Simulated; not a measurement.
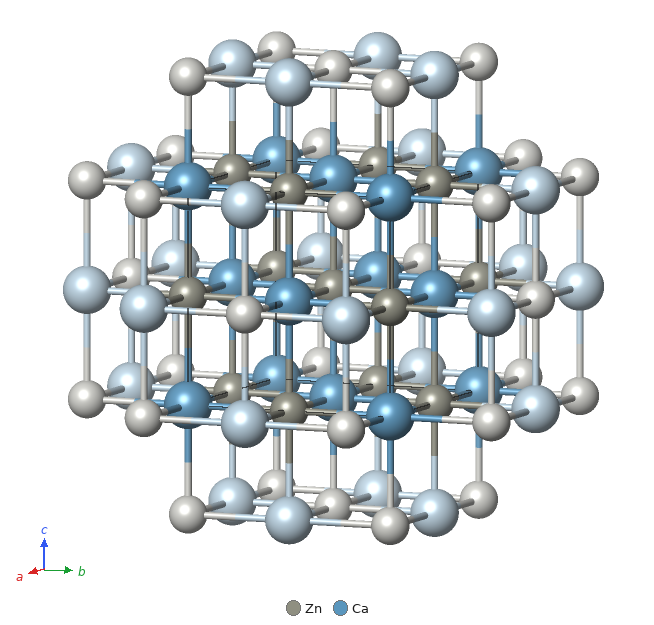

CaZn, rock salt (NaCl type), space group Fm-3m (No. 225), a = 6.177 Å, b = 6.177 Å, c = 6.177 Å, α = 90.00°, β = 90.00°, γ = 90.00°. The figure gives a ball-and-stick picture of the atoms, viewed slightly off an axis. The edges of the conventional unit cell are marked. Outside the box, the atoms bonded to those within are drawn, in fainter colours. This one geometry was run with four functionals. The cell is a structure listed in the Materials Project. It needn't be the stable form of this composition.

Alike in all runs: unnamed code; potentials built-in PAW; cutoff 420 eV; k mesh 4 × 4 × 4 on the run's cell of 2 atoms; occupations fermi-dirac, width 0.05 eV; no spin polarisation; no spin-orbit coupling. All runs are metallic.

| level | pressure (GPa) |
| --- | --- |
| PBEsol | -1.6 |
| LDA | -3.1 |
| PBE0 | 0.3 |
| HSE06 | ? |

Q: What does HSE06 give?

A: Pressure 0.5 GPa. That is the highest pressure of all.

Q: Order the levels by the equilibrium volume that these pressures point to, smallest first.

A: LDA (-3.1 GPa), PBEsol (-1.6 GPa), PBE0 (0.3 GPa), HSE06 (0.5 GPa). A higher pressure at one volume points to a larger equilibrium volume, as long as the bulk moduli are alike; rows a few tenths of a GPa apart can't be told apart.

Notes on single rows: PBEsol, LDA, PBE0 and HSE06: the k mesh is coarse (spacing up to 0.44 Å⁻¹), so the values aren't converged; PBE0 and HSE06: the k mesh is coarse (spacing up to 0.44 Å⁻¹), so the values aren't converged, least of all with exact exchange.

Caveat: rows whose functional differs from that of their potentials carry a shift in pressure and volume, which can reorder them.

Timing: 4 timed runs behind this (inputs of 2 atoms) needed 0.72 to 9.2 s of wall time each, on 2 threads of Arm Neoverse V2. Launch command: `dft run input.yaml --threads 2 --pin off --max-ram 5632MiB --backend cpu --events-out ev --progress --plain --runs-dir out`. The hosts were shared with other jobs. The program was a development build.
